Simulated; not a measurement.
## MgO: a changed input and its effect

System: MgO (4 atoms in the cell).
Method of run A: DFT PBE, scalar-relativistic, plane waves, PAW, no spin polarisation.

The structure comes from a database or a generator, so it may or may not be a known phase. Text and figures count atoms from 1; the logs count them from 0 in places.

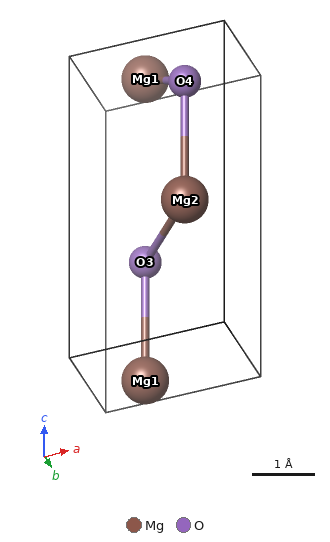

Figure 1. The starting structure (ball-and-stick view of the cell of the calculation, seen at an oblique angle; atoms are numbered from 1 in the order of the input). Near neighbours in the crystal (not all of them lie inside the picture): Mg has 4 O at 1.97 to 1.99 Å; O has 4 Mg at 1.97 to 1.99 Å.

## Input file, run A
```yaml
crystal:
  lattice:
    - [3.2815905766, 0.0, 0.0]
    - [-1.6407952883, 2.8419408042, 0.0]
    - [0.0, 0.0, 5.066534847]
  atoms:
    - { symbol: Mg, position: [0.3333333333, 0.6666666667, 0.0061939067] }
    - { symbol: Mg, position: [0.6666666667, 0.3333333333, 0.5061939067] }
    - { symbol: O, position: [0.3333333333, 0.6666666667, 0.3984060833] }
    - { symbol: O, position: [0.6666666667, 0.3333333333, 0.8984060833] }
basis:
  ecutwfc: 420
kpoints:
  mp_grid: { grid: [12, 12, 6] }
hamiltonian:
  xc: pbe
scf:
  occupations: { method: gaussian, width: 0.02 }
output:
  forces: true
  stress: true
  eigenvalues: true
relax:
  adjacent_minimum: "off"
  f_tol: 0.01
  max_steps: 30
  cell: { stress_tol: 0.1, fix: [volume] }
```

Command:
```bash
dft run input.yaml --threads 1 --pin off --max-ram 2560MiB --backend cpu --events-out ev --progress --plain --runs-dir out
```

Hardware: 1 thread of Arm Neoverse V2, 24 GiB of memory available, shared host.

## Output, shortened to warnings, some set-up lines, iterations and results (run A)
```
Basis set: ecut = 420 eV, 953 PW (Γ), exchange–correlation on 48×48×72 points (8 copies of the dense FFT grid, shifted against one another)
Symmetry: 12 space group operations
k-points: 76 of 864 (time reversal used)
Initial density: superposition of atomic densities (neutral atoms: chi_scale 0, normalization atom), corrected by the library's trained network
[...]
SCF iter   1: F=—  HF=-4987.991719 eV  |F-HF|=—  |Δ(HF+E_count)|=         —  Δρ=1.32e-3  dr2=6.46e-4  ethr=1.77e-3  ⟨swp⟩=6.1  Hψ=7193  notcnv=0
SCF iter   2: F=—  HF=-4987.991274 eV  |F-HF|=—  |Δ(HF+E_count)|=   4.45e-4  Δρ=4.92e-4  dr2=5.37e-5  ethr=2.02e-6  ⟨swp⟩=2.1  Hψ=3504  notcnv=0
SCF iter   3: F=—  HF=-4987.991063 eV  |F-HF|=—  |Δ(HF+E_count)|=   2.11e-4  Δρ=2.73e-4  dr2=2.54e-5  ethr=1.68e-7  ⟨swp⟩=2.4  Hψ=2698  notcnv=0
SCF iter   4: F=—  HF=-4987.991075 eV  |F-HF|=—  |Δ(HF+E_count)|=   1.27e-5  Δρ=7.72e-5  dr2=1.73e-6  ethr=7.93e-8  ⟨swp⟩=2.0  Hψ=2782  notcnv=0
SCF iter   5: F=—  HF=-4987.991076 eV  |F-HF|=—  |Δ(HF+E_count)|=   1.21e-6  Δρ=3.74e-5  dr2=5.87e-7  ethr=5.41e-9  ⟨swp⟩=2.0  Hψ=2664  notcnv=0
[... 19 lines ...]
SCF iter   4: F=—  HF=-4987.992008 eV  |F-HF|=—  |Δ(HF+E_count)|=   1.77e-8  Δρ=1.63e-6  dr2=6.66e-10  ethr=2.55e-11  ⟨swp⟩=2.0  Hψ=2128  notcnv=0
SCF iter   5: F=—  HF=-4987.992008 eV  |F-HF|=—  |Δ(HF+E_count)|=  8.81e-10  Δρ=8.40e-7  dr2=1.72e-10  ethr=1.00e-12  ⟨swp⟩=4.0  Hψ=5320  notcnv=0
SCF iter   6: F=-4987.992008 eV  HF=-4987.992008 eV  |F-HF|=1.18e-11  |Δ(HF+E_count)|=  5.45e-10  Δρ=1.14e-7  dr2=4.96e-12  ethr=1.00e-12  ⟨swp⟩=4.0  Hψ=5201  notcnv=0
SCF 4 converged in 6 iterations: F = -4987.992008 eV  dr2 = 4.96e-12
relax step   4: F+E_penalty+E_count = -4987.99200799 eV  Δ(F+E_penalty+E_count) = -3.241e-5 eV  max|allowed force component| = 5.735e-3 eV/Å  Δτ_max = 0.0000 Å  P = +3.544 …
basis re-selected at this cell: Δ(F+E_penalty+E_count) = -3.241e-5 eV, ΔP = +0.001 GPa vs the last step (what re-selecting the basis moved, of the pressure what is left beyond the Pulay correction that the steps carried, after the strain that the cell walked since its last selection, with what the …
SCF converged after 6 iterations
Free energy (F): -4987.992008 eV
Harris-Foulkes:  -4987.992008 eV  (|F-HF|=1.18e-11)
Internal energy: -4987.992008 eV  (E = F + TS)
E sigma→0 (E₀):  -4987.992008 eV
Fermi energy:    6.780176 eV
--- Per-component energies (eV) ---
  E_band       = -668.726419
  E_kinetic    = 508.752892
  E_local      = -3732.155750  (includes V_loc(G=0)·N_el)
  E_nonlocal   = 286.110346
  E_hartree    = 1330.358050
  E_xc         = -209.219439
  E_vxc        = -267.914362  (∫ρ·V_xc dr)
  E_paw        = -899.748863  (= ΣΔE_a)
  E_vpaw       = -124.240620  (= ΣTr[D̂ρ^β])
  E_aug_tail   = 0.004974  (compensation charges beyond the density's cutoff)
  E_ewald      = -2272.094217
  E_smearing   = -0.000000  (= −TS)
  E_closure    = -0.000000  (closes the sum)
  Σ components = -4987.992008   (vs F -4987.992008, Δ=0.00e0)
--- Forces (eV/Å), atoms counted from 1 ---
  atom   1  Mg     0.00000000     0.00000000    -0.00573820
  atom   2  Mg     0.00000000    -0.00000000    -0.00573820
  atom   3  O      0.00000000     0.00000000     0.00573087
  atom   4  O      0.00000000    -0.00000000     0.00573087
  max |Σ_I F_I| component: 1.47e-5 eV/Å
--- Stress (GPa, compression-positive) ---
        3.561032       0.000000       0.000000
        0.000000       3.561032      -0.000000
        0.000000      -0.000000       3.509118
  P = ⅓ Tr σ = 3.5437 GPa (35.437 kbar)
--- Relaxed structure (3 steps of the walk, 3 accepted, 1 SCFs on fresh bases) ---
  F+E_penalty+E_count = -4987.99200799 eV   max|allowed force component| = 5.735e-3 eV/Å   (the final SCF, on the basis selected at the relaxed cell)
  cell:  # Å, volume = 47.2509 Å³
    - [3.2940786403398117, -3.7294671112717135e-33, 4.534361868684848e-34]
    - [-1.6470393201699058, 2.85275578459798, -2.3302632245951555e-34]
    - [7.0007217171562255e-34, -1.1246139304668633e-35, 5.028192546003045]
  atoms:
    - { symbol: Mg, position: [0.33333333333333337, 0.6666666666666667, 0.0044014355570629275] }
[...]
```

For run B the input was changed thus:
```diff
+  max_iter: 80
+magnetization:
+  spin_polarized: true
+  initial_magnetization: 1
```

Predict how the results change.

The energy is the same within 0.01 meV per atom. With spin allowed, the absolute moment of the cell comes to 0.00 μB. The SCF takes 29 iterations over all geometry steps against 21. On the same kind of shared host run B took about 2.3 times as long. The two runs start from different initial densities, which also moves the count.

## Output, shortened to warnings, some set-up lines, iterations and results (run B)
```
WARN: the starting moments were not kept: the SCF closed with an absolute magnetisation of 3.3e-6 μB, where they sum to 1 μB in size (4 sites). That is at most 0.1 of that sum. Measured as dr2_m measures the in/out step, that magnetisation stands 2.1e-12 eV from none, at or under the dr2_threshold of 1.0e-7 eV: it is no larger than a step whose dr2_m would equal this threshold. The system may …
Basis set: ecut = 420 eV, 953 PW (Γ), exchange–correlation on 48×48×72 points (8 copies of the dense FFT grid, shifted against one another)
Symmetry: 12 space group operations
k-points: 76 of 864 (time reversal used)
Initial density: superposition of atomic densities (chi_scale 0.1, normalization cell, long waves kept (reshape's long-wave potential 0.00 eV rms))
[...]
SCF iter   1: F=—  HF=-4985.187405 eV  |F-HF|=—  |Δ(HF+E_count)|=         —  Δρ=5.73e-2 (↑1.69e-2 ↓5.73e-2)  dr2=1.38e0  dr2_m=2.99e-1  M=1.000 μB ∫|m|=1.000 μB  β_m=1.00  …
SCF iter   2: F=—  HF=-4987.964083 eV  |F-HF|=—  |Δ(HF+E_count)|=         —  Δρ=3.96e-2 (↑3.09e-2 ↓3.96e-2)  dr2=1.38e0  dr2_m=2.25e-1  M=0.000 μB ∫|m|=0.100 μB  β_m=0.30  …
SCF iter   3: F=—  HF=-4987.932268 eV  |F-HF|=—  |Δ(HF+E_count)|=   3.18e-2  Δρ=2.59e-2 (↑2.48e-2 ↓2.59e-2)  dr2=6.66e-1  dr2_m=1.17e-1  M=0.000 μB ∫|m|=0.077 μB  β_m=0.30  …
SCF iter   4: F=—  HF=-4987.922845 eV  |F-HF|=—  |Δ(HF+E_count)|=   9.42e-3  Δρ=1.70e-2 (↑1.70e-2 ↓1.02e-2)  dr2=7.53e-2  dr2_m=6.11e-2  M=0.000 μB ∫|m|=0.058 μB  β_m=0.30  …
SCF iter   5: F=—  HF=-4987.958681 eV  |F-HF|=—  |Δ(HF+E_count)|=   3.58e-2  Δρ=9.02e-3 (↑8.80e-3 ↓9.02e-3)  dr2=6.39e-3  dr2_m=3.15e-2  M=0.000 μB ∫|m|=0.046 μB  β_m=0.30  …
[... 27 lines ...]
SCF iter   2: F=—  HF=-4987.992021 eV  |F-HF|=—  |Δ(HF+E_count)|=   1.84e-6  Δρ=2.06e-5 (↑2.06e-5 ↓2.06e-5)  dr2=7.80e-8  dr2_m=5.73e-12  M=0.000 μB ∫|m|=0.000 μB  β_m=0.65  …
SCF iter   3: F=—  HF=-4987.992024 eV  |F-HF|=—  |Δ(HF+E_count)|=   2.98e-6  Δρ=6.88e-7 (↑6.88e-7 ↓6.86e-7)  dr2=3.40e-10  dr2_m=8.05e-14  M=0.000 μB ∫|m|=0.000 μB  β_m=0.60  …
SCF iter   4: F=-4987.992024 eV  HF=-4987.992024 eV  |F-HF|=2.02e-10  |Δ(HF+E_count)|=   1.23e-9  Δρ=3.39e-7 (↑3.38e-7 ↓3.39e-7)  dr2=1.01e-10  dr2_m=3.56e-14  M=0.000 μB …
SCF 4 converged in 4 iterations: F = -4987.992024 eV  dr2 = 1.01e-10
relax step   4: F+E_penalty+E_count = -4987.99202399 eV  Δ(F+E_penalty+E_count) = -4.550e-5 eV  max|allowed force component| = 5.400e-3 eV/Å  Δτ_max = 0.0000 Å  P = +3.540 …
basis re-selected at this cell: Δ(F+E_penalty+E_count) = -4.550e-5 eV, ΔP = +0.001 GPa vs the last step (what re-selecting the basis moved, of the pressure what is left beyond the Pulay correction that the steps carried, after the strain that the cell walked since its last selection, with what the …
SCF converged after 4 iterations
Magnetization: 0.0000 μB (16.0000 up, 16.0000 down)
Absolute magnetization: 0.0000 μB (∫|ρ↑−ρ↓|, with the PAW one-centre terms)
Spin contamination: 0.0000 ħ² per cell (⟨S²⟩ above its minimum at these occupations)
Per-site moments (μB) at R_I (Å): [(-2.9253060591530154e-9, 0.8137375598145787), (-2.925306059320267e-9, 0.813737559814579), (3.16437282160676e-8, 0.813737559814579), (3.1643728248104495e-8, 0.8137375598145787)]
Free energy (F): -4987.992024 eV
Harris-Foulkes:  -4987.992024 eV  (|F-HF|=2.02e-10)
Internal energy: -4987.992024 eV  (E = F + TS)
E sigma→0 (E₀):  -4987.992024 eV
Fermi energy:    6.780519 eV
--- Per-component energies (eV) ---
  E_band       = -668.727776
  E_kinetic    = 508.751682
  E_local      = -3732.147070  (includes V_loc(G=0)·N_el)
  E_nonlocal   = 286.110410
  E_hartree    = 1330.353862
  E_xc         = -209.219117
  E_vxc        = -267.913943  (∫ρ·V_xc dr)
  E_paw        = -899.749128  (= ΣΔE_a)
  E_vpaw       = -124.241389  (= ΣTr[D̂ρ^β])
  E_aug_tail   = 0.004974  (compensation charges beyond the density's cutoff)
  E_ewald      = -2272.097636
  E_smearing   = -0.000000  (= −TS)
  E_closure    = 0.000000  (closes the sum)
  Σ components = -4987.992024   (vs F -4987.992024, Δ=0.00e0)
--- Forces (eV/Å), atoms counted from 1 ---
  atom   1  Mg    -0.00000000    -0.00000000    -0.00540153
  atom   2  Mg    -0.00000000     0.00000000    -0.00540153
  atom   3  O     -0.00000000     0.00000000     0.00539868
  atom   4  O     -0.00000000    -0.00000000     0.00539868
  max |Σ_I F_I| component: 5.70e-6 eV/Å
--- Stress (GPa, compression-positive) ---
        3.557219       0.000000      -0.000000
       -0.000000       3.557219       0.000000
       -0.000000       0.000000       3.506992
  P = ⅓ Tr σ = 3.5405 GPa (35.405 kbar)
--- Relaxed structure (3 steps of the walk, 3 accepted, 1 SCFs on fresh bases) ---
  F+E_penalty+E_count = -4987.99202399 eV   max|allowed force component| = 5.400e-3 eV/Å   (the final SCF, on the basis selected at the relaxed cell)
[...]
```

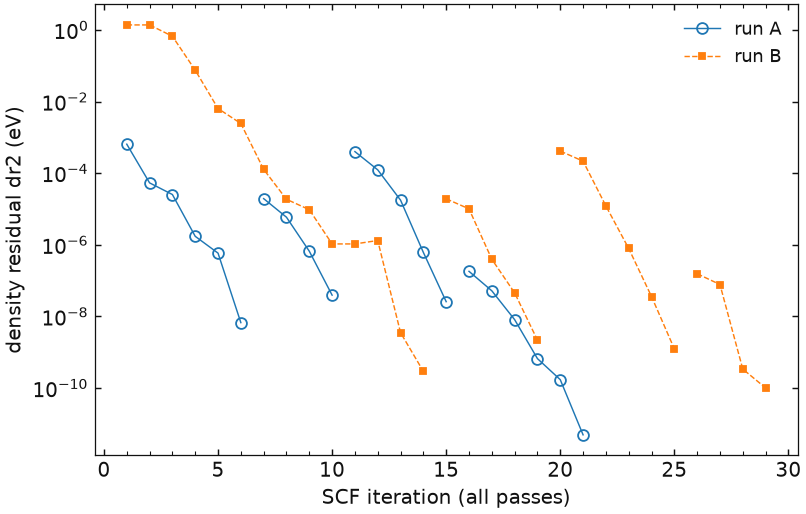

Figure 2. Convergence of the two runs: density residual dr2 against the SCF iteration. A break in a curve parts two SCF passes. Run A takes 21 iterations in all, and run B takes 29.

## The two runs side by side

| quantity | run A | run B |
| --- | --- | --- |
| outcome | converged | converged |
| free energy per atom (eV) | −1246.9980 | −1246.9980 |
| gap on the mesh (eV) | 3.53 | 3.53 |
| pressure (GPa) | 3.54 | 3.54 |
| largest force (eV/Å) | 0.006 | 0.005 |
| SCF iterations | 21 | 29 |
| irreducible k-points | 76 | 76 |
| net moment of the cell (μB) | – | 0.00 |
| absolute moment of the cell (μB) | – | 0.00 |
| wall time (shared host) | 21 s | 48 s |

For run B: A setting was made wrong on purpose: a spin that needn't suit the system (`magnetization`). It hardly changed the energy here: the run converged to that of the sound run within 1 meV per atom. Warnings: starting moments were lost or changed.
